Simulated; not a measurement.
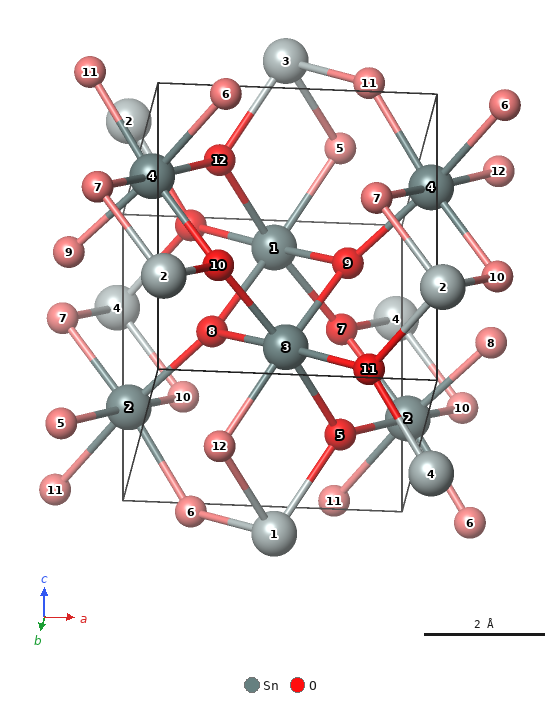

Fig. 1: The starting structure (ball-and-stick view of the cell of the calculation, seen at an oblique angle; neighbours outside the cell are drawn fainter; atoms are numbered from 1 in the order of the input).

## Run report: SnO$_{2}$, geometry relaxation (part 1 of 2)

- system: SnO$_{2}$ (Pbcn, 12 atoms in the cell)
- method: DFT r2SCAN, scalar-relativistic, plane waves, PAW

The structure derives from a Materials Project entry. The run did not end well. It belongs to a series of runs on one base structure; here: volume × 0.97, shape and atoms relaxed. Figures and captions count atoms from 1; the log counts them from 0 in places.

## The input
```yaml
crystal:
  lattice:
    - [4.6844571229, 0.0, 0.0]
    - [0.0, 5.6853374031, 0.0]
    - [0.0, 0.0, 5.1851929714]
  atoms:
    - { symbol: Sn, position: [0.5, 0.6651905251, 0.75] }
    - { symbol: Sn, position: [0.0, 0.8348094749, 0.25] }
    - { symbol: Sn, position: [0.5, 0.3348094749, 0.25] }
    - { symbol: Sn, position: [0.0, 0.1651905251, 0.75] }
    - { symbol: O, position: [0.7297996671, 0.6076164226, 0.0788779037] }
    - { symbol: O, position: [0.2297996671, 0.8923835774, 0.9211220963] }
    - { symbol: O, position: [0.7702003329, 0.8923835774, 0.5788779037] }
    - { symbol: O, position: [0.2702003329, 0.6076164226, 0.4211220963] }
    - { symbol: O, position: [0.7297996671, 0.3923835774, 0.5788779037] }
    - { symbol: O, position: [0.2297996671, 0.1076164226, 0.4211220963] }
    - { symbol: O, position: [0.7702003329, 0.1076164226, 0.0788779037] }
    - { symbol: O, position: [0.2702003329, 0.3923835774, 0.9211220963] }
basis:
  ecutwfc: 500
kpoints:
  mp_grid: { grid: [6, 6, 6] }
hamiltonian:
  xc: r2scan
scf:
  occupations: { method: gaussian, width: 0.02 }
output:
  forces: true
  stress: true
  eigenvalues: true
relax:
  adjacent_minimum: "off"
  f_tol: 0.01
  max_steps: 30
  cell: { stress_tol: 0.1, fix: [volume] }
```

Run on 2 threads of Intel Xeon @ 2.50GHz (Skylake/Cascade Lake), 192 GiB of memory available, shared host.

Command:
```bash
dft run input.yaml --threads 2 --pin off --max-ram 5120MiB --backend cpu --events-out ev --progress --plain --runs-dir out
```

## The program's output
```
Engine: dft, x86_64-unknown-linux-gnu
Pseudopotentials: kind: paw
Pseudopotential: Sn, paw, valence charge 14, recommended cutoff 500 eV (meta_gga), Sn.paw
Pseudopotential: O, paw, valence charge 6, recommended cutoff 500 eV (meta_gga), O.paw
Functional definition: r2SCAN
  parameter k0 = 0.174
  parameter k1 = 0.065
  parameter a1 = 4.9479
  exchange = r2scan_x(k0 = k0, k1 = k1, a1 = a1)
  correlation = r2scan_c
Crystal: 12 atoms, lattice volume = 138.096 Å³
Basis set: ecut = 500 eV, 3535 PW (Γ), exchange–correlation on 144×180×160 points (64 copies of the dense FFT grid, shifted against one another)
Bands: 64, of which v1, the nominal top of the filled ones, is band 52 counted from 1 (51 counted from 0)
Symmetry: 8 space group operations
Space group: Pbcn (ITA 60), of the structure as read, at distance tolerance 5.2e-5 Å
k-points: 64 of 216
Non-local potential: Sn, projectors of the file, l = 0: 2, l = 1: 2, l = 2: 2, l = 3: 2
Non-local potential: O, projectors of the file, l = 0: 2, l = 1: 2, l = 2: 1
PAW form: soft (Blöchl's): semilocal exchange-correlation on the pseudo side does not see the compensation charge
PAW frozen core: Sn, regenerated for the run's functional (the file was generated under x = pbe(κ = 0.804, μ = 0.2195149727645171), c = pbe(β = 0.06672455060314922))
PAW frozen core: O, regenerated for the run's functional (the file was generated under x = pbe(κ = 0.804, μ = 0.2195149727645171), c = pbe(β = 0.06672455060314922))
PAW one-centre angular grid: Sn, 590 points (default); XC on 249 of its mesh's 2787 points in the sphere
PAW one-centre angular grid: O, 302 points (default); XC on 160 Gauss nodes
Initial density: superposition of atomic densities (neutral atoms: chi_scale 0, normalization atom), corrected by the library's trained network
Initial wavefunctions: pseudopotential atomic-orbital guess
Functional: x = r2scan, c = r2scan; τ floored in thin density (d = 2e-4 eV/Å³)
SCF iter   1: F=—  HF=-28704.335757 eV  |F-HF|=—  |Δ(HF+E_count)|=         —  Δρ=1.05e-2  dr2=1.08e-1  dr2_τ=5.87e-1  ethr=1.77e-3  ⟨swp⟩=6.3  Hψ=16664  notcnv=0  defer=59
preconditioner: auto → Resta (q_TF=auto, 2.602 Å⁻¹)  ε∞=3.3  [insulator: Δε(μ)=2.488 eV  Ē_g=21.125 eV  σ=0.020 eV  W_gap=1.00  n_scr=38 (ndim 8)  ℏωp=32.2 eV  f_vac=0.025  D(μ)=0.00/eV (n_scr^D=0)  ε∞_Penn≈3.3]
SCF iter   2: F=—  HF=-28704.563091 eV  |F-HF|=—  |Δ(HF+E_count)|=   2.27e-1  Δρ=6.34e-3  dr2=3.17e-2  dr2_τ=1.80e-3  ethr=1.04e-4  ⟨swp⟩=2.6  Hψ=7162  notcnv=0  defer=476
SCF iter   3: F=—  HF=-28704.561054 eV  |F-HF|=—  |Δ(HF+E_count)|=   2.04e-3  Δρ=6.28e-4  dr2=3.30e-4  dr2_τ=1.11e-4  ethr=3.04e-5  ⟨swp⟩=3.0  Hψ=5763  notcnv=0  defer=476
SCF iter   4: F=—  HF=-28704.561275 eV  |F-HF|=—  |Δ(HF+E_count)|=   2.21e-4  Δρ=1.65e-4  dr2=3.68e-5  dr2_τ=2.45e-6  ethr=3.17e-7  ⟨swp⟩=3.0  Hψ=6928  notcnv=0  defer=476
SCF iter   5: F=—  HF=-28704.561287 eV  |F-HF|=—  |Δ(HF+E_count)|=   1.23e-5  Δρ=7.00e-5  dr2=6.25e-6  dr2_τ=5.49e-7  ethr=3.54e-8  ⟨swp⟩=2.0  Hψ=6436  notcnv=0  defer=476
SCF iter   6: F=—  HF=-28704.561286 eV  |F-HF|=—  |Δ(HF+E_count)|=   1.10e-6  Δρ=1.73e-5  dr2=3.22e-7  dr2_τ=3.44e-8  ethr=6.01e-9  ⟨swp⟩=3.0  Hψ=6948  notcnv=0  defer=476
SCF iter   7: F=-28704.561286 eV  HF=-28704.561286 eV  |F-HF|=1.60e-8  |Δ(HF+E_count)|=   2.81e-8  Δρ=4.41e-6  dr2=2.94e-8  dr2_τ=2.08e-9  ethr=9.62e-11  ⟨swp⟩=12.2  Hψ=19961  notcnv=0
SCF 1 converged in 7 iterations: F = -28704.561286 eV  dr2 = 2.94e-8
  greatest PAW one-centre occupation: 0.996 electrons in one spin orbital (limit 2), on the Sn atom at site 3 (counted from 0), in its partial waves of l = 2
relax step   1: F+E_penalty+E_count = -28704.56128609 eV  Δ(F+E_penalty+E_count) = +0.000e0 eV  max|allowed force component| = 9.935e-2 eV/Å  Δτ_max = 0.0000 Å  P = +7.164 GPa  Ω = 138.096 Å³  fix = [volume]  reactions: volume +7.164 GPa  (7 SCF iters, dr2 threshold 1.00e-7 eV, accepted)
Initial density: handed on by an earlier stage of this run
Initial wavefunctions: those handed on with the density
iter 1 solved again at ethr=3.56e-6 eV; its pass at ethr=3.10e-3 eV (dr2=3.70e-3 eV) is discarded
SCF iter   1: F=—  HF=-28704.564980 eV  |F-HF|=—  |Δ(HF+E_count)|=         —  Δρ=3.06e-3  dr2=3.98e-3  dr2_τ=9.37e-2  ethr=3.56e-6  ⟨swp⟩=4.9  Hψ=17406  notcnv=0
preconditioner: auto → Resta (q_TF=auto, 2.602 Å⁻¹)  ε∞=3.3  [insulator: Δε(μ)=2.414 eV  Ē_g=21.060 eV  σ=0.020 eV  W_gap=1.00  n_scr=38 (ndim 8)  ℏωp=32.2 eV  f_vac=0.023  D(μ)=0.00/eV (n_scr^D=0)  ε∞_Penn≈3.3]
SCF iter   2: F=—  HF=-28704.568934 eV  |F-HF|=—  |Δ(HF+E_count)|=   3.95e-3  Δρ=1.55e-3  dr2=1.24e-3  dr2_τ=9.84e-5  ethr=3.56e-6  ⟨swp⟩=2.0  Hψ=8192  notcnv=0
SCF iter   3: F=—  HF=-28704.568927 eV  |F-HF|=—  |Δ(HF+E_count)|=   7.13e-6  Δρ=2.98e-4  dr2=6.06e-5  dr2_τ=1.95e-5  ethr=1.19e-6  ⟨swp⟩=2.4  Hψ=5701  notcnv=0
SCF iter   4: F=—  HF=-28704.568967 eV  |F-HF|=—  |Δ(HF+E_count)|=   4.05e-5  Δρ=1.04e-4  dr2=6.91e-6  dr2_τ=8.34e-7  ethr=5.83e-8  ⟨swp⟩=2.5  Hψ=6664  notcnv=0
SCF iter   5: F=—  HF=-28704.568974 eV  |F-HF|=—  |Δ(HF+E_count)|=   7.14e-6  Δρ=4.65e-5  dr2=2.07e-6  dr2_τ=3.57e-7  ethr=6.64e-9  ⟨swp⟩=2.0  Hψ=6140  notcnv=0
SCF iter   6: F=-28704.568974 eV  HF=-28704.568974 eV  |F-HF|=1.09e-8  |Δ(HF+E_count)|=   5.79e-7  Δρ=9.32e-6  dr2=5.31e-8  dr2_τ=5.10e-9  ethr=5.97e-10  ⟨swp⟩=8.3  Hψ=18564  notcnv=0
SCF 2 converged in 6 iterations: F = -28704.568974 eV  dr2 = 5.31e-8
  greatest PAW one-centre occupation: 0.996 electrons in one spin orbital (limit 2), on the Sn atom at site 2 (counted from 0), in its partial waves of l = 2
relax step   2: F+E_penalty+E_count = -28704.56897376 eV  Δ(F+E_penalty+E_count) = -7.688e-3 eV  max|allowed force component| = 2.831e-2 eV/Å  Δτ_max = 0.0165 Å  P = +6.597 GPa  Ω = 138.096 Å³  energy of the carried Pulay correction = +2.518e-17 eV  fix = [volume]  reactions: volume +6.597 GPa  (6 SCF iters, dr2 threshold 6.21e-7 eV, accepted)
Basis set: ecut = 500 eV, 3543 PW (Γ), exchange–correlation on 144×180×160 points (64 copies of the dense FFT grid, shifted against one another)
iter 1 solved again at ethr=4.75e-7 eV; its pass at ethr=3.10e-3 eV (dr2=4.94e-4 eV) is discarded
SCF iter   1: F=—  HF=-28704.569259 eV  |F-HF|=—  |Δ(HF+E_count)|=         —  Δρ=8.96e-4  dr2=5.04e-4  dr2_τ=4.77e-3  ethr=4.75e-7  ⟨swp⟩=4.0  Hψ=16794  notcnv=0  defer=2
preconditioner: auto → Resta (q_TF=auto, 2.602 Å⁻¹)  ε∞=3.3  [insulator: Δε(μ)=2.416 eV  Ē_g=21.059 eV  σ=0.020 eV  W_gap=1.00  n_scr=38 (ndim 8)  ℏωp=32.2 eV  f_vac=0.023  D(μ)=0.00/eV (n_scr^D=0)  ε∞_Penn≈3.3]
SCF iter   2: F=—  HF=-28704.569555 eV  |F-HF|=—  |Δ(HF+E_count)|=   2.96e-4  Δρ=4.29e-4  dr2=1.17e-4  dr2_τ=6.53e-6  ethr=4.75e-7  ⟨swp⟩=2.0  Hψ=8191  notcnv=0
SCF iter   3: F=—  HF=-28704.569554 eV  |F-HF|=—  |Δ(HF+E_count)|=   5.38e-7  Δρ=9.92e-5  dr2=8.05e-6  dr2_τ=1.34e-6  ethr=1.12e-7  ⟨swp⟩=2.1  Hψ=7428  notcnv=0
SCF iter   4: F=—  HF=-28704.569554 eV  |F-HF|=—  |Δ(HF+E_count)|=   2.03e-8  Δρ=2.43e-5  dr2=5.82e-7  dr2_τ=5.58e-8  ethr=7.74e-9  ⟨swp⟩=2.9  Hψ=7532  notcnv=0
SCF iter   5: F=—  HF=-28704.569554 eV  |F-HF|=—  |Δ(HF+E_count)|=   2.43e-7  Δρ=1.24e-5  dr2=1.48e-7  dr2_τ=2.46e-8  ethr=5.60e-10  ⟨swp⟩=2.0  Hψ=6091  notcnv=0
SCF iter   6: F=-28704.569554 eV  HF=-28704.569554 eV  |F-HF|=2.74e-9  |Δ(HF+E_count)|=   3.49e-8  Δρ=2.02e-6  dr2=2.86e-9  dr2_τ=2.29e-10  ethr=4.82e-11  ⟨swp⟩=7.6  Hψ=16704  notcnv=0
SCF 3 converged in 6 iterations: F = -28704.569554 eV  dr2 = 2.86e-9
relax step   3: F+E_penalty+E_count = -28704.56955429 eV  Δ(F+E_penalty+E_count) = -5.805e-4 eV  max|allowed force component| = 2.178e-2 eV/Å  Δτ_max = 0.0035 Å  P = +6.506 GPa  Ω = 138.096 Å³  energy of the carried Pulay correction = +2.996e-15 eV  fix = [volume]  reactions: volume +6.506 GPa  (6 SCF iters, dr2 threshold 5.02e-8 eV, accepted)
iter 1 solved again at ethr=4.11e-7 eV; its pass at ethr=3.10e-3 eV (dr2=4.28e-4 eV) is discarded
SCF iter   1: F=—  HF=-28704.569507 eV  |F-HF|=—  |Δ(HF+E_count)|=         —  Δρ=7.37e-4  dr2=4.12e-4  dr2_τ=8.17e-4  ethr=4.11e-7  ⟨swp⟩=3.6  Hψ=14482  notcnv=0  defer=6
preconditioner: auto → Resta (q_TF=auto, 2.602 Å⁻¹)  ε∞=3.3  [insulator: Δε(μ)=2.414 eV  Ē_g=21.056 eV  σ=0.020 eV  W_gap=1.00  n_scr=38 (ndim 8)  ℏωp=32.2 eV  f_vac=0.023  D(μ)=0.00/eV (n_scr^D=0)  ε∞_Penn≈3.3]
SCF iter   2: F=—  HF=-28704.569632 eV  |F-HF|=—  |Δ(HF+E_count)|=   1.25e-4  Δρ=2.92e-4  dr2=4.87e-5  dr2_τ=3.05e-6  ethr=3.97e-7  ⟨swp⟩=2.0  Hψ=6696  notcnv=0
SCF iter   3: F=—  HF=-28704.569633 eV  |F-HF|=—  |Δ(HF+E_count)|=   1.59e-6  Δρ=7.65e-5  dr2=4.44e-6  dr2_τ=3.18e-7  ethr=4.69e-8  ⟨swp⟩=2.1  Hψ=5506  notcnv=0
SCF iter   4: F=—  HF=-28704.569627 eV  |F-HF|=—  |Δ(HF+E_count)|=   6.13e-6  Δρ=1.62e-5  dr2=5.00e-7  dr2_τ=1.85e-8  ethr=4.26e-9  ⟨swp⟩=2.1  Hψ=7178  notcnv=0
SCF iter   5: F=—  HF=-28704.569627 eV  |F-HF|=—  |Δ(HF+E_count)|=   4.48e-8  Δρ=7.71e-6  dr2=6.16e-8  dr2_τ=9.03e-9  ethr=4.81e-10  ⟨swp⟩=2.0  Hψ=7005  notcnv=0
SCF iter   6: F=-28704.569627 eV  HF=-28704.569627 eV  |F-HF|=1.64e-9  |Δ(HF+E_count)|=   1.41e-8  Δρ=1.47e-6  dr2=1.81e-9  dr2_τ=2.59e-10  ethr=2.85e-11  ⟨swp⟩=8.7  Hψ=18188  notcnv=0
SCF 4 converged in 6 iterations: F = -28704.569627 eV  dr2 = 1.81e-9
relax step   4: F+E_penalty+E_count = -28704.56962704 eV  Δ(F+E_penalty+E_count) = -7.275e-5 eV  max|allowed force component| = 2.049e-2 eV/Å  Δτ_max = 0.0034 Å  P = +6.491 GPa  Ω = 138.096 Å³  energy of the carried Pulay correction = +2.518e-17 eV  fix = [volume]  reactions: volume +6.491 GPa  (6 SCF iters, dr2 threshold 2.97e-8 eV, accepted)
iter 1 solved again at ethr=2.64e-8 eV; its pass at ethr=3.10e-3 eV (dr2=2.74e-5 eV) is discarded
SCF iter   1: F=—  HF=-28704.569657 eV  |F-HF|=—  |Δ(HF+E_count)|=         —  Δρ=1.65e-4  dr2=2.72e-5  dr2_τ=1.27e-4  ethr=2.64e-8  ⟨swp⟩=2.3  Hψ=14618  notcnv=0
preconditioner: auto → Resta (q_TF=auto, 2.602 Å⁻¹)  ε∞=3.3  [insulator: Δε(μ)=2.415 eV  Ē_g=21.057 eV  σ=0.020 eV  W_gap=1.00  n_scr=38 (ndim 8)  ℏωp=32.2 eV  f_vac=0.023  D(μ)=0.00/eV (n_scr^D=0)  ε∞_Penn≈3.3]
SCF iter   2: F=—  HF=-28704.569676 eV  |F-HF|=—  |Δ(HF+E_count)|=   1.89e-5  Δρ=6.56e-5  dr2=3.13e-6  dr2_τ=2.93e-7  ethr=2.62e-8  ⟨swp⟩=2.0  Hψ=6750  notcnv=0
SCF iter   3: F=—  HF=-28704.569673 eV  |F-HF|=—  |Δ(HF+E_count)|=   2.37e-6  Δρ=1.76e-5  dr2=2.15e-7  dr2_τ=2.47e-8  ethr=3.01e-9  ⟨swp⟩=2.5  Hψ=7027  notcnv=0
SCF iter   4: F=-28704.569674 eV  HF=-28704.569674 eV  |F-HF|=5.53e-10  |Δ(HF+E_count)|=   1.76e-7  Δρ=4.01e-6  dr2=2.13e-8  dr2_τ=8.04e-10  ethr=2.52e-11  ⟨swp⟩=8.6  Hψ=20466  notcnv=0
SCF 5 converged in 4 iterations: F = -28704.569674 eV  dr2 = 2.13e-8
relax step   5: F+E_penalty+E_count = -28704.56967364 eV  Δ(F+E_penalty+E_count) = -4.660e-5 eV  max|allowed force component| = 2.575e-3 eV/Å  Δτ_max = 0.0007 Å  P = +6.492 GPa  Ω = 138.096 Å³  energy of the carried Pulay correction = -1.259e-17 eV  fix = [volume]  reactions: volume +6.492 GPa  (4 SCF iters, dr2 threshold 2.62e-8 eV, accepted)
Initial wavefunctions: pseudopotential atomic-orbital guess (no wavefunctions were taken with the density)
iter 1 solved again at ethr=1.05e-7 eV; its pass at ethr=3.10e-3 eV (dr2=1.09e-4 eV) is discarded
SCF iter   1: F=—  HF=-28704.569662 eV  |F-HF|=—  |Δ(HF+E_count)|=         —  Δρ=4.11e-5  dr2=6.86e-8  dr2_τ=1.11e-8  ethr=1.05e-7  ⟨swp⟩=3.6  Hψ=29191  notcnv=0
SCF iter   2: F=—  HF=-28704.569669 eV  |F-HF|=—  |Δ(HF+E_count)|=   6.93e-6  Δρ=2.09e-5  dr2=2.34e-8  dr2_τ=2.39e-7  ethr=6.59e-11  ⟨swp⟩=3.0  Hψ=8428  notcnv=0
```

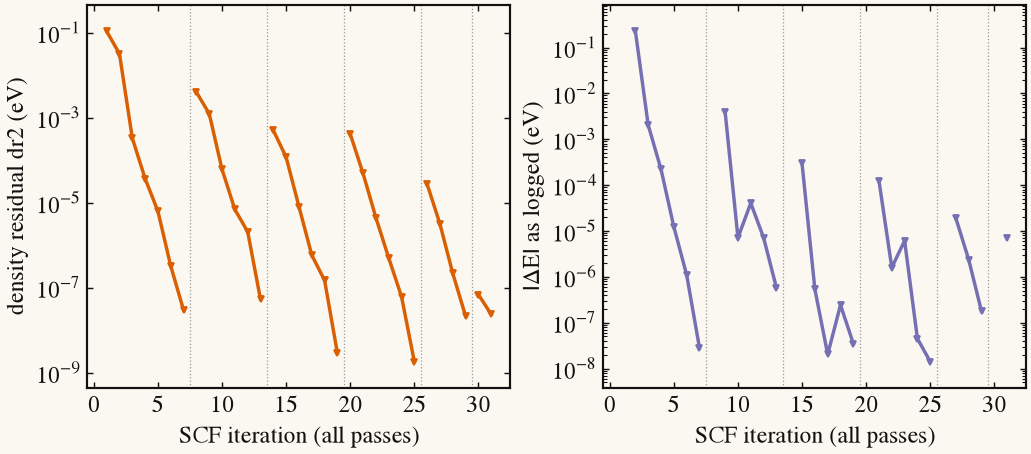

Fig. 2: Convergence of the self-consistent field: density residual dr2 and size of the energy change against the SCF iteration. Dotted lines part the SCF passes that the log prints in full.

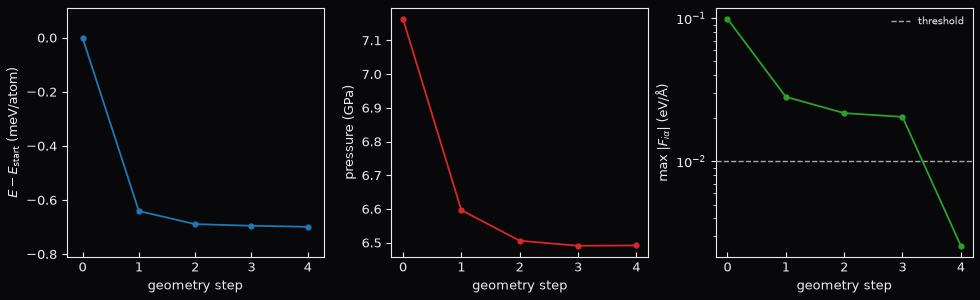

Fig. 3: Progress of the relaxation, step by step (the first geometry is step 0 here and step 1 in the log).

Timing: the r2SCAN fixed-volume relaxation behind this (12 atoms in its input) was stopped at its time limit after 5.5 min of wall time on 2 threads of Intel Xeon Platinum 8259CL (Skylake/Cascade Lake). The machine was shared, and the program was a development build.
